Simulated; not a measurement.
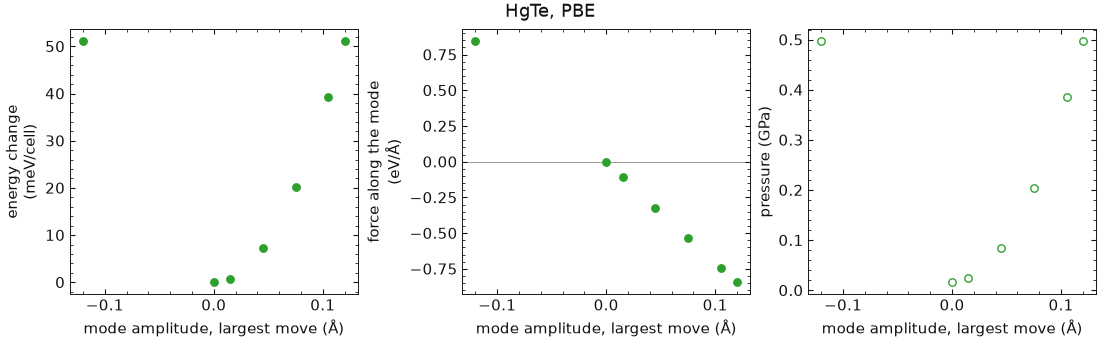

The figure shows the energy change, force along the mode and pressure against mode amplitude for HgTe, space group F-43m (No. 216).

Structure:
```xyz
2
Lattice="0.0000 3.3248 3.3248 3.3248 0.0000 3.3248 3.3248 3.3248 0.0000" Properties=species:S:1:pos:R:3 pbc="T T T"
Hg    0.0000    0.0000    0.0000
Te    4.9872    4.9872    4.9872
```

Displacement pattern for amplitude 1 (x, y, z for each atom, in the order of the cell):
```
atom     x     y      z
 Hg1  0.00  0.00  -0.64
 Te2  0.00  0.00   1.00
```

Computed with an electronic-structure code: a normal mode of the cell frozen into a crystal at growing amplitude, by plane-wave density functional theory with PAW datasets, free energies less that of the undisturbed cell, pressure positive in compression; scalar-relativistic. Level: PBE, no spin polarisation.

```csv
setting,value
wave cutoff,420 eV
k mesh,16×16×16
occupations,Gaussian
smearing width,0.15 eV
k shift,"(0, 0, 0) (mesh steps)"
start,relaxed
```

The points at mode amplitude −0.09, −0.03, 0.06 and 0.12 follow from computed ones by symmetry.

The points at mode amplitude −0.090 Å, −0.060 Å, −0.030 Å, 0.030 Å, 0.060 Å and 0.090 Å are left out of the plot. What values does the calculation give there?

```tsv
mode amplitude, largest move (Å)	energy change (meV/cell)	force along the mode (eV/Å)	pressure (GPa)
-0.090	28.8	0.64	0.287
-0.060	12.9	0.43	0.137
-0.030	3.2	0.21	0.046
0.030	3.2	-0.21	0.046
0.060	12.9	-0.43	0.137
0.090	28.8	-0.64	0.287
```

Timing: 9 of the runs behind this (PBE single point; inputs of 2 atoms) took 11 to 23 s of wall time each (median 11 s), on 1 to 2 threads of AMD EPYC 9R45 (Zen 5) or Arm Neoverse V2. Launch command of the longest: `dft run input.yaml --threads 1 --pin off --max-ram 2560MiB --backend cpu --events-out ev --progress --plain --runs-dir out`. The hosts were shared, so the times are rough. The program was a development build.
